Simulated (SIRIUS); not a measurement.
Consider Al₃Cu₂.

Input

```
{
  "control": {
    "processing_unit": "cpu",
    "std_evp_solver_name": "lapack",
    "gen_evp_solver_name": "lapack",
    "verbosity": 2,
    "print_forces": true,
    "ortho_rf": true,
    "use_second_variation": true,
    "rmt_max": 3.0,
    "num_bands_to_print": 24,
    "save_wf": true
  },
  "parameters": {
    "electronic_structure_method": "full_potential_lapwlo",
    "xc_functionals": ["XC_GGA_X_PBE_SOL", "XC_GGA_C_PBE_SOL"],
    "core_relativity": "dirac",
    "valence_relativity": "iora",
    "num_fv_states": 50,
    "smearing": "fermi_dirac",
    "smearing_width": 0.0018374661,
    "pw_cutoff": 20,
    "gk_cutoff": 3.89,
    "lmax_apw": 10,
    "lmax_rho": 8,
    "lmax_pot": 8,
    "num_mag_dims": 0,
    "auto_rmt": 0,
    "ngridk": [8, 8, 6],
    "shiftk": [0, 0, 0],
    "num_dft_iter": 80,
    "energy_tol": 1e-07,
    "density_tol": 1e-05,
    "use_symmetry": true
  },
  "settings": {"tol_ne": 1e-10},
  "iterative_solver": {"type": "exact"},
  "mixer": {"type": "anderson", "beta": 0.5, "max_history": 8},
  "unit_cell": {
    "lattice_vectors": [[7.7326679088, 0.0, 0.0], [-3.8663339544, 6.696686848, 0.0], [0.0, 0.0, 9.4349843439]],
    "atom_types": ["Al", "Cu"],
    "atom_files": {"Al": "Al.json", "Cu": "Cu.json"},
    "atoms": {
      "Al": [[0.659973, 0.322899, 0.65487], [0.342228, 0.663317, 0.350388], [0.018126, 0.004946, -0.000201]],
      "Cu": [[0.669786, 0.33182, 0.167677], [0.328612, 0.663543, 0.841052]]
    }
  }
}
```

Launched as:

```sh
OMP_NUM_THREADS=1 sirius.scf --input=sirius_start.json --output=start.json
OMP_NUM_THREADS=1 sirius.scf --input=sirius.json --output=output.json --task=1
```

Below, planes, directions and counts refer to the conventional cell (a = 4.09 Å, b = 4.09 Å, c = 4.99 Å, α = 90.00°, β = 90.00°, γ = 120.00°).

Space group P1; a cell that goes back to a database of computed crystals (as listed there, or changed since), not necessarily the ambient phase; not relaxed (largest force 0.6 eV/Å).

Theory: SIRIUS, Kohn-Sham DFT of a periodic cell, PBEsol, all-electron FP-LAPW.

### What can the converged electron density tell about the bonding?

Al–Cu (2.45 Å): the density is about 0.34 e/Å³ at the midpoint.
Al–Cu (2.54 Å): the density is about 0.27 e/Å³ at the midpoint.

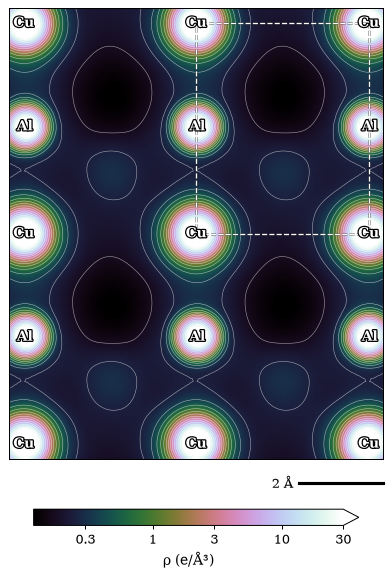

Computed electron density on the (100) plane of the conventional cell. 

The calculation treats all electrons.

Timing: the PBEsol single point behind this (5 atoms in its input) took 25 min (wall time) on one thread of Arm Neoverse V2. The host was shared, so the time is rough.
